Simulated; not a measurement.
System: NaCl, space group Fm-3m (No. 225).

The given structure:
```xyz
2
Lattice="0.0000 2.7941 2.7941 2.7941 0.0000 2.7941 2.7941 2.7941 0.0000" Properties=species:S:1:pos:R:3 pbc="T T T"
Cl    2.7941    2.7941    2.7941
Na    0.0000    0.0000    0.0000
```

How it was computed, with an electronic-structure code: plane-wave DFT, no spin polarisation; elastic constants in Voigt order on the axes of the given cell. Level: PBEsol.

```csv
setting,value
k mesh,6×6×6
occupations,fixed
potentials,built-in PAW
wave cutoff,420 eV
density cutoff,1680 eV
program settings,"xc grid level 2, xc grid task forces"
```

What does the calculation give for the sound velocities against the direction of travel in the xy, xz and yz planes, from the elastic constants and the density?

Along x the longitudinal wave runs at 5.06 km/s and the transverse ones at 2.33 and 2.33 km/s, the same along y and z; along x + y they run at 4.57, 3.19 and 2.33 km/s (density 2.22 g/cm³). Over all directions E runs from 32 to 53 GPa, a ratio of 1.68. E is 53 GPa along x, y and z alike, and 32 GPa along the body diagonal x + y + z. The Hill averages are K = 27 GPa and G = 16 GPa; K/G = 1.72.

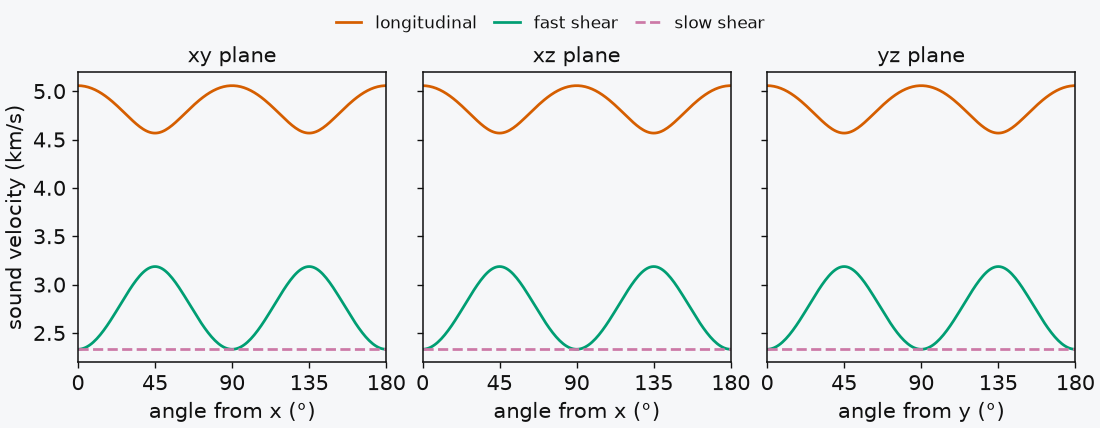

The PBEsol elastic-constant run behind this (2 atoms in its input) took 3.4 s on 2 threads of Arm Neoverse V1, with a peak memory of 0.3 GiB. Launch command: `dft run input.yaml --threads 2 --pin off --max-ram 5632MiB --backend cpu --events-out ev --progress --plain --runs-dir out`. The host was shared, and the program was a development build.
